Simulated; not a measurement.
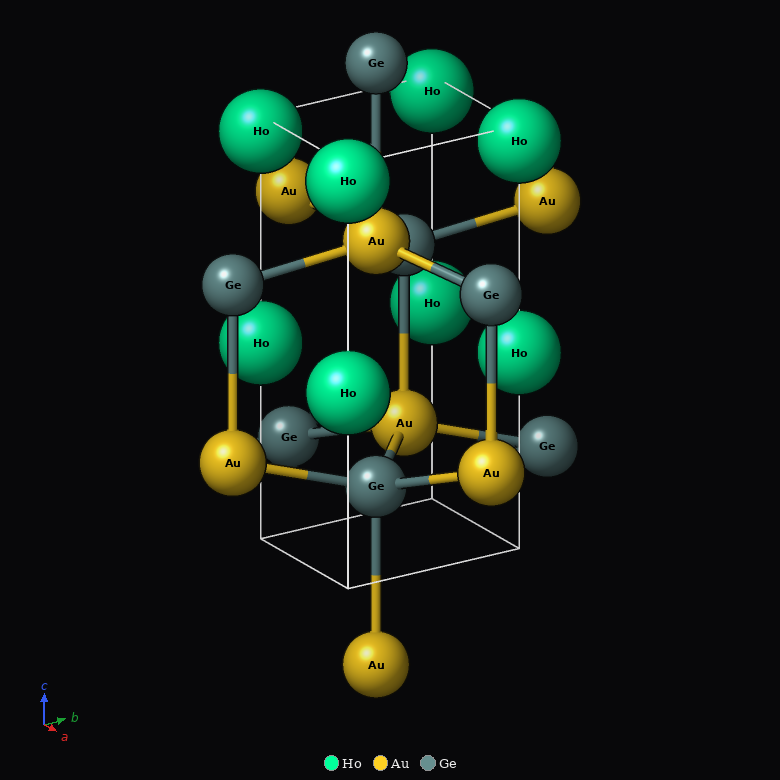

HoGeAu (space group P6_3mc, No. 186). Coordinates: the input geometry of an electronic-structure calculation (not necessarily at equilibrium).

Bonds are taken as Au–Ge below 3.4 Å; Ho is left out of the net, as the electropositive filling of the structure; no other contact counts. Simplification: prune 0- and 1-connected atoms, fold 2-connected ones into links.

What kind of net remains, and which atoms are its nodes?

A uninodal 4-connected, three-periodic net: Au and Ge are 4-connected nodes.

Which named net is it?

It is the lon net, known from lonsdaleite, wurtzite and tridymite.

Is the net interpenetrated?

It is a single net, without interpenetration.

Give the first eight terms of the coordination sequence (nodes one, two, three … edges away).

Au and Ge: 4, 12, 25, 44, 67, 96, 130, 170.

Timing: the run behind this (6 atoms in its input) needed 48 s on 2 threads (processor not recorded). The program was a development build.
